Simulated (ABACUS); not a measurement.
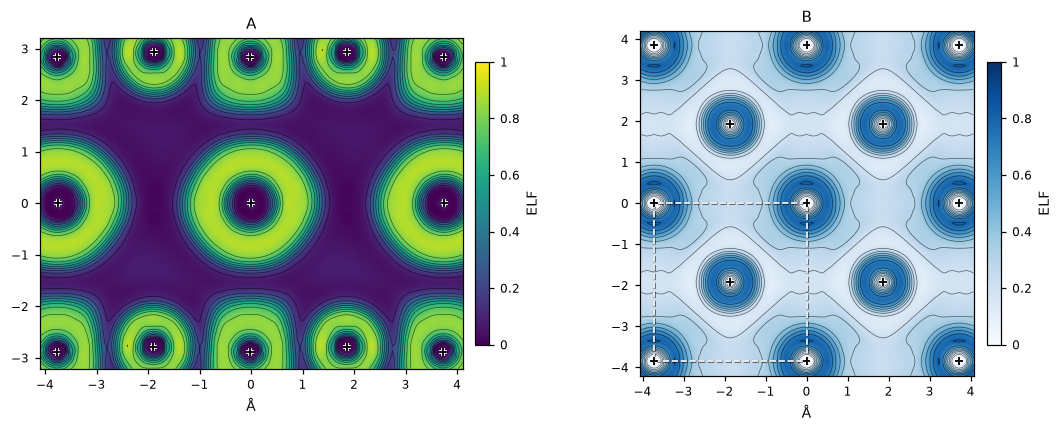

The ELF of 2 systems, each on a plane through atoms (crosses mark nuclei in the plane).

All numbers below come from Kohn-Sham DFT of a periodic cell, PBE, PseudoDojo NC SR 0.4.1 PBE standard (ABACUS).

System 1: BaTiO3, the (011) plane of the conventional cell. Space group P1; not relaxed (largest force 0.8 eV/Å); computed pressure about 18 GPa in this cell.

```yaml
crystal:
  lattice:
    - [3.75276, 0.00000, 0.00000]
    - [0.63945, -0.14515, 3.73641]
    - [0.63239, -4.48133, 0.00000]
  atoms:
    - { symbol: Ba, position: [0.00364, 0.99850, 0.00273] }
    - { symbol: Ti, position: [0.50025, 0.51018, 0.48839] }
    - { symbol: O, position: [0.99835, 0.49504, 0.50718] }
    - { symbol: O, position: [0.49991, 0.99454, 0.49846] }
    - { symbol: O, position: [0.49786, 0.49796, 0.00701] }
```

System 2: FePt, the (11̄0) plane of the conventional cell. Space group P4/mmm; computed pressure about 4 GPa in this cell; spin-polarised.

```
Pt Fe
1.0
     2.72350    0.00000    0.00000
     0.00000    2.72350    0.00000
     0.00000    0.00000    3.72000
Pt Fe
1 1
Direct
  0.50000 0.50000 0.50000
  0.00000 0.00000 0.00000
```

Question: Which map belongs to which system?

Answer: Panel A is system 1, BaTiO3: the plane holds Ba, Ti and O. Ti–O (1.87 Å): the ELF peaks at about 0.85 in the valence shell of O, 0.5 Å from its nucleus, and is about 0.20 at the midpoint (no shared electron pair shows on this line). Panel B is system 2, FePt: the plane holds Pt and Fe. Fe–Pt (2.68 Å): the ELF is about 0.30 at the midpoint.

Of two timed runs behind this (PBE single point; inputs of 2 to 5 atoms), the shorter took 47 s of wall time and the longer 74 s, on 4 MPI ranks of Intel Xeon Platinum 8259CL (Skylake/Cascade Lake) or Intel Xeon Platinum 8488C (Sapphire Rapids). The hosts were shared with other jobs.
